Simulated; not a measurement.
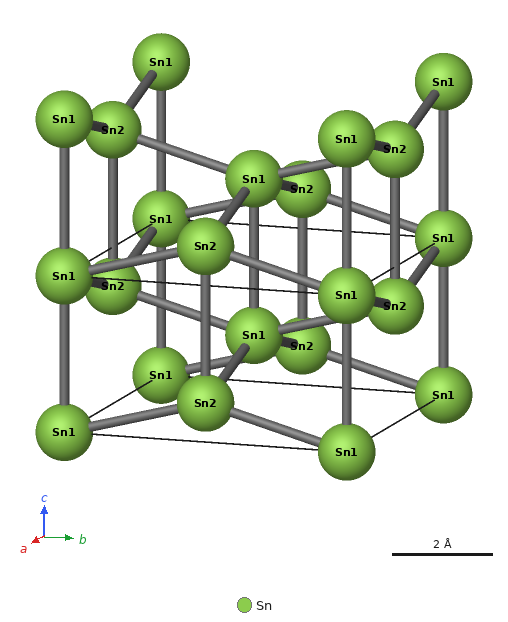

*The structure as given in the input (ball-and-stick view of the cell 2 times as large as that of the calculation, set on its symmetry axes, repeated 1 × 1 × 2, seen slightly off an axis; atoms are numbered from 1 in the order of the input).*

Geometry relaxation of Sn

System: Sn (2 atoms in the cell).
Method: DFT, PBE, plane waves, PAW, no spin polarisation.

The structure derives from an entry of the Crystallography Open Database. Figures and captions count atoms from 1; the log counts them from 0 in places.

### Input file
```yaml
crystal:
  lattice:
    - [-3.0151383494, 3.0151383494, 1.6140073882]
    - [3.0151383494, -3.0151383494, 1.6140073882]
    - [3.0151383494, 3.0151383494, -1.6140073882]
  atoms:
    - { symbol: Sn, position: [0.0, 0.0, 0.0] }
    - { symbol: Sn, position: [0.75, 0.25, 0.5] }
basis:
  ecutwfc: 420
kpoints:
  mp_grid: { grid: [6, 6, 6] }
hamiltonian:
  xc: pbe
scf:
  occupations: { method: fermi_dirac, width: 0.15 }
output:
  forces: true
  stress: true
  eigenvalues: true
relax:
  adjacent_minimum: "off"
  f_tol: 0.01
  max_steps: 30
  cell: { stress_tol: 0.1, fix: [volume] }
```

Launch command:
```bash
dft run input.yaml --threads 1 --pin off --max-ram 2560MiB --backend cpu --events-out ev --progress --plain --runs-dir out
```

### What the program printed
```
Engine: dft, x86_64-unknown-linux-gnu
Pseudopotentials: kind: paw
Pseudopotential: Sn, paw, valence charge 14, recommended cutoff 420 eV (normal), Sn.paw
Functional definition: PBE
  parameter kappa = 0.804
  parameter beta = 0.06672455060314922
  exchange = pbe_x(kappa = kappa, mu = beta*pi^2/3)
  correlation = pbe_c(beta = beta)
Crystal: 2 atoms, lattice volume = 58.692 Å³
Basis set: ecut = 420 eV, 1157 PW (Γ), exchange–correlation on 64×64×64 points (8 copies of the dense FFT grid, shifted against one another)
Bands: 18, of which v1, the nominal top of the filled ones, is band 14 counted from 1 (13 counted from 0)
Symmetry: 16 space group operations
Space group: I41/amd (ITA 141), of the structure as read, at distance tolerance 3.9e-5 Å
k-points: 30 of 216
Non-local potential: Sn, projectors of the file, l = 0: 2, l = 1: 2, l = 2: 2, l = 3: 2
PAW form: soft (Blöchl's): semilocal exchange-correlation on the pseudo side does not see the compensation charge
PAW one-centre angular grid: Sn, 590 points (default); XC on 64 Gauss nodes
Initial density: superposition of atomic densities (neutral atoms: chi_scale 0, normalization atom), corrected by the library's trained network
Initial wavefunctions: pseudopotential atomic-orbital guess
Functional: x = pbe(κ = 0.804, μ = 0.2195149727645171), c = pbe(β = 0.06672455060314922)
SCF iter   1: F=—  HF=-12048.372453 eV  |F-HF|=—  |Δ(HF+E_count)|=         —  Δρ=8.94e-4  dr2=2.88e-4  ethr=1.77e-3  ⟨swp⟩=5.8  Hψ=2661  notcnv=0
preconditioner: auto → Kerker (q_TF=auto, 2.412 Å⁻¹)  [metal: Δε(μ)=0.065 eV  Ē_g=19.966 eV  σ=0.150 eV  W_gap=0.11  n_scr=16 (ndim 8)  ℏωp=25.6 eV  f_vac=0.000  D(μ)=1.25/eV (n_scr^D=4)]
SCF iter   2: F=—  HF=-12048.371171 eV  |F-HF|=—  |Δ(HF+E_count)|=   1.28e-3  Δρ=5.48e-4  dr2=1.31e-4  ethr=1.03e-6  ⟨swp⟩=2.3  Hψ=1207  notcnv=0
SCF iter   3: F=—  HF=-12048.371233 eV  |F-HF|=—  |Δ(HF+E_count)|=   6.11e-5  Δρ=2.58e-4  dr2=2.81e-5  ethr=4.66e-7  ⟨swp⟩=2.1  Hψ=944  notcnv=0
SCF iter   4: F=—  HF=-12048.371254 eV  |F-HF|=—  |Δ(HF+E_count)|=   2.14e-5  Δρ=9.28e-5  dr2=3.53e-6  ethr=1.00e-7  ⟨swp⟩=2.0  Hψ=664  notcnv=0
SCF iter   5: F=—  HF=-12048.371252 eV  |F-HF|=—  |Δ(HF+E_count)|=   1.85e-6  Δρ=2.58e-5  dr2=3.12e-7  ethr=1.26e-8  ⟨swp⟩=2.0  Hψ=943  notcnv=0
SCF iter   6: F=-12048.371252 eV  HF=-12048.371252 eV  |F-HF|=1.96e-9  |Δ(HF+E_count)|=   9.52e-8  Δρ=3.17e-6  dr2=3.29e-9  ethr=3.57e-10  ⟨swp⟩=6.1  Hψ=2584  notcnv=0
SCF 1 converged in 6 iterations: F = -12048.371252 eV  dr2 = 3.29e-9
  greatest PAW one-centre occupation: 0.991 electrons in one spin orbital (limit 2), on the Sn atom at site 1 (counted from 0), in its partial waves of l = 2
relax step   1: F+E_penalty+E_count = -12048.37125205 eV  Δ(F+E_penalty+E_count) = +0.000e0 eV  max|allowed force component| = 3.469e-18 eV/Å  Δτ_max = 0.0000 Å  P = -1.274 GPa  Ω = 58.692 Å³  fix = [volume]  reactions: volume -1.274 GPa  (6 SCF iters, dr2 threshold 1.00e-7 eV, accepted)
Initial density: handed on by an earlier stage of this run
Initial wavefunctions: pseudopotential atomic-orbital guess (no wavefunctions were taken with the density)
iter 1 solved again at ethr=1.29e-7 eV; its pass at ethr=3.10e-3 eV (dr2=3.61e-5 eV) is discarded
SCF iter   1: F=—  HF=-12048.371252 eV  |F-HF|=—  |Δ(HF+E_count)|=         —  Δρ=3.66e-6  dr2=4.37e-9  ethr=1.29e-7  ⟨swp⟩=2.7  Hψ=3978  notcnv=0
eigensolver tolerance schedule: the retry pair's looser diagonalisation over-reported the residual by 8251.44 of it (diagonalisation noise at 0.52 of the residual, at the tolerance the schedule requests for it); recorded, not acted on — ethr = c·dr2/N_el stays at c = 1.0e-1
preconditioner: auto → Kerker (q_TF=auto, 2.412 Å⁻¹)  [metal: Δε(μ)=0.065 eV  Ē_g=19.969 eV  σ=0.150 eV  W_gap=0.11  n_scr=16 (ndim 8)  ℏωp=25.6 eV  f_vac=0.000  D(μ)=1.25/eV (n_scr^D=4)]
SCF iter   2: F=—  HF=-12048.371252 eV  |F-HF|=—  |Δ(HF+E_count)|=   2.15e-7  Δρ=1.21e-6  dr2=5.70e-10  ethr=1.56e-11  ⟨swp⟩=3.2  Hψ=1146  notcnv=0
SCF iter   3: F=—  HF=-12048.371252 eV  |F-HF|=—  |Δ(HF+E_count)|=  2.07e-10  Δρ=6.29e-7  dr2=1.96e-10  ethr=1.00e-12  ⟨swp⟩=5.7  Hψ=2149  notcnv=0
SCF iter   4: F=-12048.371252 eV  HF=-12048.371252 eV  |F-HF|=7.28e-12  |Δ(HF+E_count)|=  9.28e-11  Δρ=1.19e-7  dr2=9.01e-12  ethr=1.00e-12  ⟨swp⟩=4.5  Hψ=1676  notcnv=0
SCF 2 converged in 4 iterations: F = -12048.371252 eV  dr2 = 9.01e-12
relax step   2: F+E_penalty+E_count = -12048.37125205 eV  Δ(F+E_penalty+E_count) = -1.590e-9 eV  max|allowed force component| = 4.337e-18 eV/Å  Δτ_max = 0.0000 Å  P = -1.274 GPa  Ω = 58.692 Å³  fix = [volume]  reactions: volume -1.274 GPa  stress off target by 6.43e-2 GPa on what of the cell is left free  SCF on the basis re-selected at this cell (its energy is not comparable with the rows above)  (4 SCF iters)
```

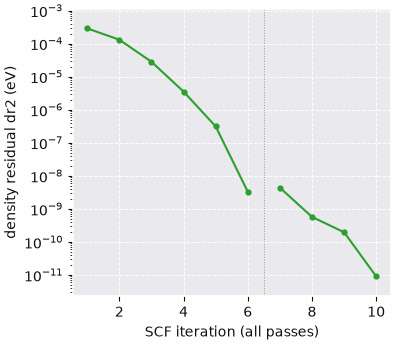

*Convergence of the self-consistent field: density residual dr2 against the SCF iteration. The dotted lines part the SCF passes of the relaxation: geometry steps, rejected trials and re-solves on a re-selected basis.*

The passes take 6 and 4 iterations.

```
basis re-selected at this cell: Δ(F+E_penalty+E_count) = -1.590e-9 eV, ΔP = +0.000 GPa vs the last step (what re-selecting the basis moved, of the pressure what is left beyond the Pulay correction that the steps carried, after the strain that the cell walked since its last selection, with what the two solves' SCF thresholds leave and, on support functions, any second-order correction that the steps lacked; it is no measure of the basis error at this ecutwfc). This SCF's stress stands 6.43e-2 GPa from its target on what of the cell is left free (relax.cell.stress_tol is 1.00e-1 GPa) and its largest allowed force component is 4.34e-18 eV/Å (relax.f_tol is 1.00e-2 eV/Å): within both
SCF converged after 4 iterations
Free energy (F): -12048.371252 eV
Harris-Foulkes:  -12048.371252 eV  (|F-HF|=7.28e-12)
Internal energy: -12048.281210 eV  (E = F + TS)
E sigma→0 (E₀):  -12048.326231 eV
Entropy (-TS):   -0.090042 eV (-45.021 meV/atom)
Fermi energy:    9.663144 eV
--- Per-component energies (eV) ---
  E_band       = -193.162501
  E_kinetic    = 371.446962
  E_local      = -1807.355695  (includes V_loc(G=0)·N_el)
  E_nonlocal   = -64.993870
  E_hartree    = 1104.014625
  E_xc         = -764.510620
  E_vxc        = -191.178873  (∫ρ·V_xc dr)
  E_paw        = -8271.712191  (= ΣΔE_a)
  E_vpaw       = -709.110233  (= ΣTr[D̂ρ^β])
  E_aug_tail   = -0.000001  (compensation charges beyond the density's cutoff)
  E_ewald      = -2615.170419
  E_smearing   = -0.090042  (= −TS)
  E_closure    = 0.000000  (closes the sum)
  Σ components = -12048.371252   (vs F -12048.371252, Δ=0.00e0)
--- Forces (eV/Å), atoms counted from 1 ---
  atom   1  Sn    -0.00000000    -0.00000000     0.00000000
  atom   2  Sn     0.00000000     0.00000000     0.00000000
  max |Σ_I F_I| component: 3.47e-18 eV/Å
--- Stress (GPa, compression-positive) ---
       -1.306033       0.000000      -0.000000
        0.000000      -1.306033       0.000000
       -0.000000       0.000000      -1.209648
  P = ⅓ Tr σ = -1.2739 GPa (-12.739 kbar)
--- Band table (eV; the first three rows and the last of 30) ---
  k-point 0: bands = ["-11.9450", "-11.8974", "-11.8521", "-11.8439", "-11.7204", "-11.7204", "-11.7127", "-11.7127", "-11.6504", "-11.5624", "-0.9677", "5.5877", "7.7741", "7.7741", "12.6409", "15.3097", "15.3097", "16.1858"]
  k-point 1: bands = ["-11.9269", "-11.8992", "-11.8615", "-11.8299", "-11.7288", "-11.7129", "-11.7093", "-11.7066", "-11.6605", "-11.5801", "-0.7375", "4.3906", "8.0457", "8.5951", "13.6683", "13.8323", "14.2047", "16.0510"]
  k-point 2: bands = ["-11.9004", "-11.8799", "-11.8775", "-11.7926", "-11.7583", "-11.7100", "-11.6994", "-11.6892", "-11.6833", "-11.6212", "-0.0496", "2.6144", "8.8462", "9.6828", "11.8448", "12.4497", "15.6796", "15.7708"]
  k-point 29: bands = ["-11.9038", "-11.9038", "-11.7386", "-11.7386", "-11.7331", "-11.7331", "-11.7185", "-11.7185", "-11.7097", "-11.7097", "2.1832", "2.1832", "5.2220", "5.2220", "14.6892", "14.6892", "18.0387", "18.0387"]
--- Relaxed structure (1 steps of the walk, 1 accepted, 1 SCFs on fresh bases) ---
  F+E_penalty+E_count = -12048.37125205 eV   max|allowed force component| = 4.337e-18 eV/Å   (the final SCF, on the basis selected at the relaxed cell)
  cell:  # Å, volume = 58.6921 Å³
    - [-3.0151383494, 3.0151383494, 1.6140073882]
    - [3.0151383494, -3.0151383494, 1.6140073882]
    - [3.0151383494, 3.0151383494, -1.6140073882]
  atoms:
    - { symbol: Sn, position: [0.0, 0.0, 0.0] }
    - { symbol: Sn, position: [0.75, 0.25000000000000006, 0.5] }
```

### Trajectory as extended XYZ (Å, eV, eV/Å), 2 frames, from step=1 to step=2
```
2
Lattice="-3.0151 3.0151 1.6140 3.0151 -3.0151 1.6140 3.0151 3.0151 -1.6140" Properties=species:S:1:pos:R:3:forces:R:3 step=1 energy=-12048.37125 pressure_GPa=-1.27
Sn    0.0000    0.0000    0.0000    0.0000   0.0000   0.0000
Sn    0.0000    3.0151    0.8070    0.0000   0.0000   0.0000
2
Lattice="-3.0151 3.0151 1.6140 3.0151 -3.0151 1.6140 3.0151 3.0151 -1.6140" Properties=species:S:1:pos:R:3:forces:R:3 step=2 energy=-12048.37125 pressure_GPa=-1.27
Sn    0.0000    0.0000    0.0000    0.0000   0.0000   0.0000
Sn    0.0000    3.0151    0.8070    0.0000   0.0000   0.0000
```

### Key numbers

- outcome: converged
- space group (tolerance 0.01 Å): I4₁/amd (141)
- electrons treated: 28
- free energy: −12048.3713 eV
- Fermi energy: 9.663 eV
- gap on the k-point mesh: none (metallic)
- pressure: −1.27 GPa
- final volume: 58.69 Å³
- largest force (length of the vector) at the end: under 0.001 eV/Å
- final cell: a = 4.559 Å, b = 4.559 Å, c = 4.559 Å, α = 97.20°, β = 97.20°, γ = 138.54°
- hardware: 1 thread of Intel Xeon (Sapphire Rapids), 64 GiB of memory available, shared host
- wall time: 3 s
- peak memory: 0.37 GiB

Settings noted for this run: volume x 1.03, shape and atoms relaxed. These settings are looser than, or depart from, a standard set-up, so the numbers are not reference values for this system. Results are sensitive to the k-point mesh.
